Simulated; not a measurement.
## Mending a geometry relaxation on SnO2

System: SnO2 (6 atoms in the cell).
Method of run 1: DFT, PBE, plane waves, PAW, no spin polarisation.

The structure derives from a Materials Project entry. The run did not end well. Text and figures count atoms from 1; the logs count them from 0 in places.

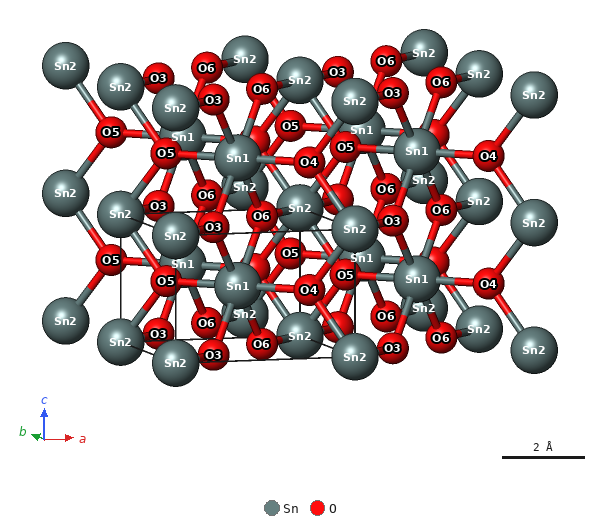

**Figure 1.** The structure as given in the input (ball-and-stick view of the cell of the calculation, repeated 2 × 2 × 2, seen slightly off an axis; atoms are numbered from 1 in the order of the input). Near neighbours in the crystal (not all of them lie inside the picture): Sn has 6 O at 1.98 to 2.02 Å; O has 3 Sn at 1.98 to 2.02 Å.

## Input file, run 1
```yaml
crystal:
  lattice:
    - [4.5927770526, 0.0, 0.0]
    - [0.0, 4.5938380584, 0.0]
    - [0.0, 0.0, 3.1474950051]
  atoms:
    - { symbol: Sn, position: [0.5, 0.5, 0.5] }
    - { symbol: Sn, position: [0.0, 0.0, 0.0] }
    - { symbol: O, position: [0.305147046, 0.3055628753, 0.0] }
    - { symbol: O, position: [0.805147046, 0.1944371247, 0.5] }
    - { symbol: O, position: [0.194852954, 0.8055628753, 0.5] }
    - { symbol: O, position: [0.694852954, 0.6944371247, 0.0] }
basis:
  ecutwfc: "200 eV"
kpoints:
  mp_grid: { grid: [6, 6, 8] }
hamiltonian:
  xc: pbe
scf:
  occupations: { method: gaussian, width: 0.02 }
output:
  forces: true
  eigenvalues: true
  stress: true
relax:
  adjacent_minimum: "off"
  f_tol: 0.01
  max_steps: 30
  cell: { stress_tol: 0.1, fix: [volume] }
```

Launched with:
```bash
dft run input.yaml --threads 1 --pin off --max-ram 2560MiB --backend cpu --events-out ev --progress --plain --runs-dir out
```

Hardware: 1 thread of Intel Xeon @ 2.50GHz (Skylake/Cascade Lake), 10 GiB of memory available, shared host.

## Output, shortened to warnings, some set-up lines, iterations and results (run 1)
```
Warning: basis.ecutwfc = 200 eV is below the records' recommended 420 eV, and the density's cutoff is lower with it unless basis.ecutrho_ratio is high enough to keep the records' density cutoff: compare with a run at a higher cutoff
Error: variable-cell relaxation did not converge after 31 `relax_step` rows, as none of its last 8 fresh-basis SCF(s) at a relaxed cell met both thresholds with a finite energy. The last misses `relax.f_tol` and `relax.cell.stress_tol`: largest allowed force component 2.37e-2 eV/Å (`relax.f_tol` 1.00e-2 eV/Å), stress off the target on the free part of the cell 2.49e0 GPa (`relax.cell.stress_tol` …
Basis set: ecut = 200 eV, 423 PW (Γ), exchange–correlation on 48×48×30 points (8 copies of the dense FFT grid, shifted against one another)
Symmetry: 8 space group operations
k-points: 80 of 288
Initial density: superposition of atomic densities (neutral atoms: chi_scale 0, normalization atom), corrected by the library's trained network
[...]
SCF iter   1: F=—  HF=-14282.461258 eV  |F-HF|=—  |Δ(HF+E_count)|=         —  Δρ=1.54e-1  dr2=6.24e0  ethr=1.77e-3  ⟨swp⟩=6.2  Hψ=11311  notcnv=0
SCF iter   2: F=—  HF=-14280.208065 eV  |F-HF|=—  |Δ(HF+E_count)|=    2.25e0  Δρ=6.59e-2  dr2=9.51e-1  ethr=1.77e-3  ⟨swp⟩=2.5  Hψ=5713  notcnv=0  defer=145
SCF iter   3: F=—  HF=-14279.887008 eV  |F-HF|=—  |Δ(HF+E_count)|=   3.21e-1  Δρ=7.51e-3  dr2=1.17e-2  ethr=1.77e-3  ⟨swp⟩=2.0  Hψ=4832  notcnv=0  defer=145
SCF iter   4: F=—  HF=-14279.892733 eV  |F-HF|=—  |Δ(HF+E_count)|=   5.73e-3  Δρ=7.49e-4  dr2=1.66e-4  ethr=2.25e-5  ⟨swp⟩=2.3  Hψ=4019  notcnv=0  defer=145
SCF iter   5: F=—  HF=-14279.892799 eV  |F-HF|=—  |Δ(HF+E_count)|=   6.66e-5  Δρ=1.32e-4  dr2=5.80e-6  ethr=3.20e-7  ⟨swp⟩=3.0  Hψ=4978  notcnv=0  defer=145
[... 225 lines ...]
SCF iter   4: F=—  HF=-14281.143428 eV  |F-HF|=—  |Δ(HF+E_count)|=   3.68e-7  Δρ=5.55e-6  dr2=1.46e-8  ethr=5.42e-10  ⟨swp⟩=2.0  Hψ=3540  notcnv=0
SCF iter   5: F=—  HF=-14281.143428 eV  |F-HF|=—  |Δ(HF+E_count)|=   5.80e-9  Δρ=1.56e-6  dr2=1.04e-9  ethr=2.80e-11  ⟨swp⟩=2.3  Hψ=3724  notcnv=0
SCF iter   6: F=-14281.143428 eV  HF=-14281.143428 eV  |F-HF|=7.28e-11  |Δ(HF+E_count)|=  9.44e-10  Δρ=3.22e-7  dr2=6.17e-11  ethr=1.00e-12  ⟨swp⟩=4.2  Hψ=8034  notcnv=0
SCF 31 converged in 6 iterations: F = -14281.143428 eV  dr2 = 6.17e-11
relax step  31: F+E_penalty+E_count = -14281.14342770 eV  Δ(F+E_penalty+E_count) = -5.752e-2 eV  max|allowed force component| = 2.374e-2 eV/Å  Δτ_max = 0.0000 Å  P = +51.903 …
basis re-selected at this cell: Δ(F+E_penalty+E_count) = -5.752e-2 eV, ΔP = -0.531 GPa vs the last step (what re-selecting the basis moved, of the pressure what is left beyond the Pulay correction that the steps carried, after the strain that the cell walked since its last selection, with what the …
Step failed. What follows is not a result of the run: it is the report of the last solve that finished, which converged after 6 SCF iterations.
Free energy (F): -14281.143428 eV
Harris-Foulkes:  -14281.143428 eV  (|F-HF|=7.28e-11)
Internal energy: -14281.143428 eV  (E = F + TS)
E sigma→0 (E₀):  -14281.143428 eV
Fermi energy:    11.754837 eV
--- Per-component energies (eV) ---
  E_band       = -68.522574
  E_kinetic    = 1181.909190
  E_local      = -2431.160763  (includes V_loc(G=0)·N_el)
  E_nonlocal   = 55.307625
  E_hartree    = 1291.710163
  E_xc         = -1083.695429
  E_vxc        = -599.936734  (∫ρ·V_xc dr)
  E_paw        = -8891.945740  (= ΣΔE_a)
  E_vpaw       = -858.139847  (= ΣTr[D̂ρ^β])
  E_aug_tail   = 0.077462  (compensation charges beyond the density's cutoff)
  E_ewald      = -4403.345935
  E_smearing   = -0.000000  (= −TS)
  E_closure    = 0.000000  (closes the sum)
  Σ components = -14281.143428   (vs F -14281.143428, Δ=0.00e0)
--- Forces (eV/Å), atoms counted from 1 ---
  atom   1  Sn     0.00000000     0.00000000     0.00000000
  atom   2  Sn     0.00000000     0.00000000     0.00000000
  atom   3  O     -0.02374478    -0.00636307    -0.00000000
  atom   4  O     -0.02374478     0.00636307     0.00000000
  atom   5  O      0.02374478    -0.00636307    -0.00000000
  atom   6  O      0.02374478     0.00636307     0.00000000
  max |Σ_I F_I| component: 1.58e-30 eV/Å
--- Stress (GPa, compression-positive) ---
       49.897623      -0.000000       0.000000
       -0.000000      54.397739       0.000000
        0.000000       0.000000      51.413339
  P = ⅓ Tr σ = 51.9029 GPa (519.029 kbar)
End of that report.
this run last wrote the structure of step 31 to [file]
[...]
```

Diagnose this run and give a change of the input that cures it.

Settings noted for this run: basis.ecutwfc set to 200 eV (from 420). The run did not converge: “variable-cell relaxation did not converge after 31 `relax_step` rows, as none of its last 8 fresh-basis SCF(s) at a relaxed cell met both thresholds with a finite energy …” Its last values aren't those of a finished run. The program warns: the cutoff is below the recommended one.

A run of the same system that converges differs from this input as follows (lines with − go, lines with + come):
```diff
-  ecutwfc: "200 eV"
+  ecutwfc: 420
```

## Output, shortened to warnings, some set-up lines, iterations and results (run 2)
```
Basis set: ecut = 420 eV, 1283 PW (Γ), exchange–correlation on 64×64×48 points (8 copies of the dense FFT grid, shifted against one another)
Symmetry: 8 space group operations
k-points: 80 of 288
Initial density: superposition of atomic densities (neutral atoms: chi_scale 0, normalization atom), corrected by the library's trained network
[...]
SCF iter   1: F=—  HF=-14317.221094 eV  |F-HF|=—  |Δ(HF+E_count)|=         —  Δρ=1.27e-3  dr2=2.69e-4  ethr=1.77e-3  ⟨swp⟩=6.4  Hψ=11349  notcnv=0  defer=1
SCF iter   2: F=—  HF=-14317.222450 eV  |F-HF|=—  |Δ(HF+E_count)|=   1.36e-3  Δρ=7.16e-4  dr2=8.55e-5  ethr=5.18e-7  ⟨swp⟩=2.9  Hψ=5810  notcnv=0  defer=76
SCF iter   3: F=—  HF=-14317.222762 eV  |F-HF|=—  |Δ(HF+E_count)|=   3.12e-4  Δρ=1.70e-4  dr2=1.48e-5  ethr=1.65e-7  ⟨swp⟩=2.6  Hψ=4154  notcnv=0  defer=76
SCF iter   4: F=—  HF=-14317.222765 eV  |F-HF|=—  |Δ(HF+E_count)|=   3.11e-6  Δρ=5.17e-5  dr2=9.92e-7  ethr=2.84e-8  ⟨swp⟩=2.5  Hψ=3967  notcnv=0  defer=76
SCF iter   5: F=—  HF=-14317.222766 eV  |F-HF|=—  |Δ(HF+E_count)|=   3.50e-7  Δρ=2.33e-5  dr2=2.23e-7  ethr=1.91e-9  ⟨swp⟩=2.9  Hψ=4713  notcnv=0  defer=76
[... 43 lines ...]
SCF iter   1: F=—  HF=-14317.225214 eV  |F-HF|=—  |Δ(HF+E_count)|=         —  Δρ=7.94e-5  dr2=2.14e-7  ethr=2.72e-8  ⟨swp⟩=3.6  Hψ=19169  notcnv=0
SCF iter   2: F=—  HF=-14317.225234 eV  |F-HF|=—  |Δ(HF+E_count)|=   2.05e-5  Δρ=4.04e-5  dr2=5.58e-8  ethr=4.12e-10  ⟨swp⟩=2.0  Hψ=4493  notcnv=0
SCF iter   3: F=-14317.225242 eV  HF=-14317.225242 eV  |F-HF|=4.07e-10  |Δ(HF+E_count)|=   7.96e-6  Δρ=1.11e-6  dr2=1.80e-10  ethr=1.00e-12  ⟨swp⟩=4.9  Hψ=12332  notcnv=0
SCF 8 converged in 3 iterations: F = -14317.225242 eV  dr2 = 1.80e-10
relax step   8: F+E_penalty+E_count = -14317.22524206 eV  Δ(F+E_penalty+E_count) = -1.650e-4 eV  max|allowed force component| = 5.672e-3 eV/Å  Δτ_max = 0.0000 Å  P = +29.965 …
basis re-selected at this cell: Δ(F+E_penalty+E_count) = -1.650e-4 eV, ΔP = +0.001 GPa vs the last step (what re-selecting the basis moved, of the pressure what is left beyond the Pulay correction that the steps carried, after the strain that the cell walked since its last selection, with what the …
SCF converged after 3 iterations
Free energy (F): -14317.225242 eV
Harris-Foulkes:  -14317.225242 eV  (|F-HF|=4.07e-10)
Internal energy: -14317.225242 eV  (E = F + TS)
E sigma→0 (E₀):  -14317.225242 eV
Fermi energy:    11.729414 eV
--- Per-component energies (eV) ---
  E_band       = -54.517370
  E_kinetic    = 1095.598538
  E_local      = -2691.080327  (includes V_loc(G=0)·N_el)
  E_nonlocal   = 136.519364
  E_hartree    = 1433.639546
  E_xc         = -1057.405905
  E_vxc        = -567.466071  (∫ρ·V_xc dr)
  E_paw        = -8933.139468  (= ΣΔE_a)
  E_vpaw       = -895.378048  (= ΣTr[D̂ρ^β])
  E_aug_tail   = 0.009788  (compensation charges beyond the density's cutoff)
  E_ewald      = -4301.366777
  E_smearing   = -0.000000  (= −TS)
  E_closure    = -0.000000  (closes the sum)
  Σ components = -14317.225242   (vs F -14317.225242, Δ=0.00e0)
--- Forces (eV/Å), atoms counted from 1 ---
  atom   1  Sn     0.00000000     0.00000000     0.00000000
  atom   2  Sn     0.00000000    -0.00000000     0.00000000
  atom   3  O     -0.00567199     0.00289829     0.00000000
  atom   4  O     -0.00567199    -0.00289829     0.00000000
  atom   5  O      0.00567199     0.00289829     0.00000000
  atom   6  O      0.00567199    -0.00289829     0.00000000
  max |Σ_I F_I| component: 1.73e-18 eV/Å
--- Stress (GPa, compression-positive) ---
       29.935892       0.000000       0.000000
        0.000000      29.963967       0.000000
        0.000000       0.000000      29.995369
  P = ⅓ Tr σ = 29.9651 GPa (299.651 kbar)
--- Relaxed structure (7 steps of the walk, 7 accepted, 1 SCFs on fresh bases) ---
  F+E_penalty+E_count = -14317.22524206 eV   max|allowed force component| = 5.672e-3 eV/Å   (the final SCF, on the basis selected at the relaxed cell)
  cell:  # Å, volume = 66.4073 Å³
    - [4.579694832403601, 0.0, 0.0]
    - [0.0, 4.585202418324813, 0.0]
    - [0.0, 0.0, 3.1624308820360834]
  atoms:
    - { symbol: Sn, position: [0.49999999999999994, 0.49999999999999994, 0.49999999999999994] }
[...]
```

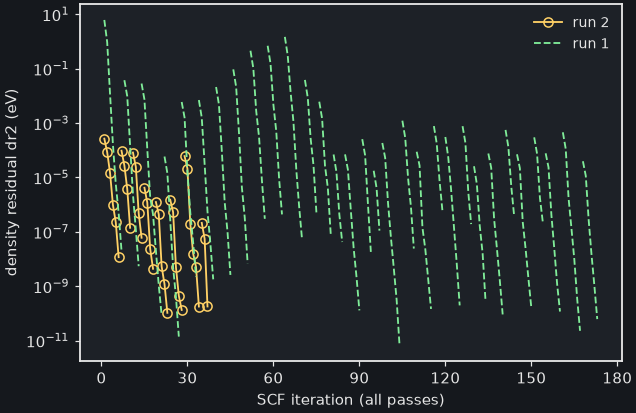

**Figure 2.** Convergence of the two runs: density residual dr2 against the SCF iteration. A break in a curve parts two SCF passes. Run 2 takes 37 iterations in all, and run 1 stops after 173.

## The two runs side by side

| quantity | run 1 | run 2 |
| --- | --- | --- |
| outcome | not converged | converged |
| free energy per atom (eV) | – | −2386.2042 |
| gap on the mesh (eV) | – | 2.08 |
| pressure (GPa) | – | 29.97 |
| volume per atom (Å³) | – | 11.07 |
| largest force (eV/Å) | – | 0.006 |
| SCF iterations | – | 37 |
| irreducible k-points | – | 80 |
| wall time (shared host) | 1.8 min | 60 s |

Notes on run 2: The cell is under a pressure of 30 GPa at this level, so it is not at its volume of zero pressure.
